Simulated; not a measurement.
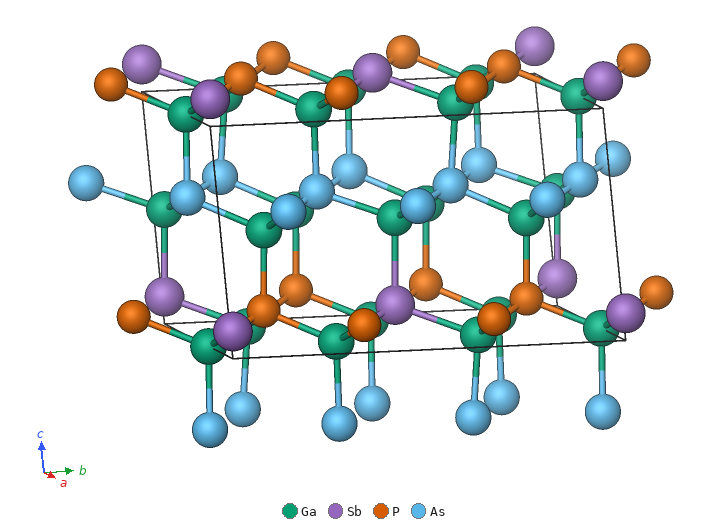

Crystal structure, ball-and-stick style, seen slightly off an axis. The frame is the conventional unit cell; atoms at its boundary are shown with their periodic copies. Some neighbours outside the box are added.

Size of the cell: a = 6.92 Å, b = 12.00 Å, c = 6.92 Å, α = 90.00°, β = 109.38°, γ = 90.00°.

The composition is Ga$_{6}$SbAs$_{3}$P$_{2}$.

**To which lattice type does it belong?**

Base-centred monoclinic.

**To which atoms is each As bonded?**

Each As has four Ga in a tetrahedral arrangement at about 2.4 Å.

**Which atoms are bonded to P?**

Four Ga in a tetrahedral arrangement at about 2.4 Å.

**Is the bonded network molecular, chain-like, layered or three-dimensional?**

The bonds build a three-dimensional framework.

The cell started as a structure listed in the Materials Project, with elements exchanged, so it need not be a known form of the compound. Atoms and cell were optimised with DFT PBEsol, scalar-relativistic, plane waves, PAW.

Run time: a run of the PBEsol cell relaxation behind this (12 atoms in its input) took 8.4 min of wall time on 2 threads of Arm Neoverse V2, with a peak memory of 1.5 GiB. The host was shared, and the program was a development build.
